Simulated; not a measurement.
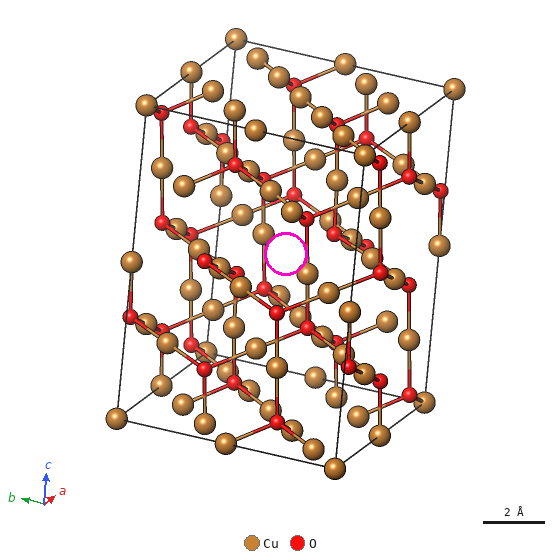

A ball-and-stick rendering, viewed from a general direction. The wireframe shows the supercell. The host is Cu2O, in a cell of 72 sites, and the cell carries a charge of -1. A ring marks the defect's site.

How does this supercell depart from the perfect host?

A copper vacancy. Around the empty site lie two O at about 1.8 Å.

Results below were computed with DFT PBE, scalar-relativistic, plane waves, PAW; the settings were a basis cut at 420 eV, k-grid 2×2×2, Gaussian smearing of 0.02 eV, collinear spins.

Does the calculation give a net moment?

No net moment in this solution.

The atoms were relaxed in the host's cell with DFT PBE, scalar-relativistic, plane waves, PAW.

Cost: the PBE relaxation behind this (71 atoms in its input) took 8.5 min (wall time) on 8 threads of Intel Xeon 6975P-C (Granite Rapids), with a peak memory of 14 GiB. The machine was shared with other jobs. The program was a development build.
